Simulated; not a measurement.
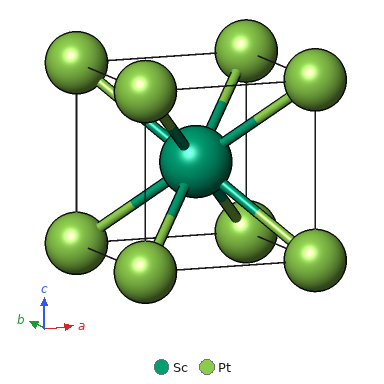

Shown here is a ball-and-stick view of the crystal, taken slightly off an axis. One simulation cell is outlined, and atoms on its boundary appear in each equivalent place.

Input used:
```yaml
crystal:
  lattice:
    - [3.3034131898, 0.0, 0.0]
    - [0.0, 3.3034131898, 0.0]
    - [0.0, 0.0, 3.3034131898]
  atoms:
    - { symbol: Sc, position: [0.5, 0.5, 0.5] }
    - { symbol: Pt, position: [0.0, 0.0, 0.0] }
basis:
  ecutwfc: 420
kpoints:
  mp_grid: { grid: [14, 14, 14] }
  band_path:
    path:
      - [[0.0, 0.0, 0.0], [0.0, 0.5, 0.0], [0.5, 0.5, 0.0], [0.0, 0.0, 0.0], [0.5, 0.5, 0.5], [0.0, 0.5, 0.0]]
      - [[0.5, 0.5, 0.5], [0.5, 0.5, 0.0]]
    npoints: 14
hamiltonian:
  xc: pbe
scf:
  occupations: { method: gaussian, width: 0.1 }
  n_extra_bands: 6
output:
  forces: true
  stress: true
  eigenvalues: true
  populations: true
  dos: { projected: true, de: 0.02, nscf_kmesh: { grid: [21, 21, 21] } }
  bader: true
  write_density: true
  write_potential: true
  elf: true
  volumetric_format: npy
```
Run as:
```sh
dft run input.yaml --threads 1 --pin off --max-ram 2560MiB --backend cpu --events-out ev --progress --plain --runs-dir out
```

Results below were computed with DFT PBE, scalar-relativistic, plane waves, PAW; the settings were a kinetic-energy cutoff of 420 eV, a 14×14×14 k-point grid, Gaussian smearing of 0.1 eV, no spin polarisation.

What are the atomic charges by Bader's partition?

Sc +1.59 e; Pt -1.59 e.

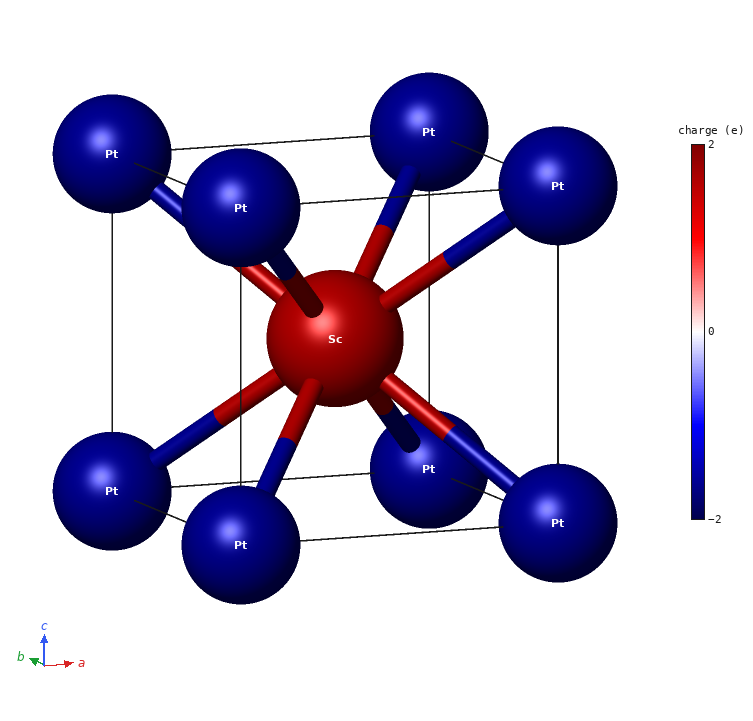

The atoms coloured by those charges.

The structure was taken from a structure as deposited in the Crystallography Open Database. Earlier steps of the study may have refined or changed the cell and positions. The program was used for an electronic-structure calculation on it.

Timing: a run of the PBE single point behind this (2 atoms in its input) needed 26 s of wall time on one thread of Intel Xeon Platinum 8375C (Ice Lake). The host was shared with other jobs. The program was a development build.
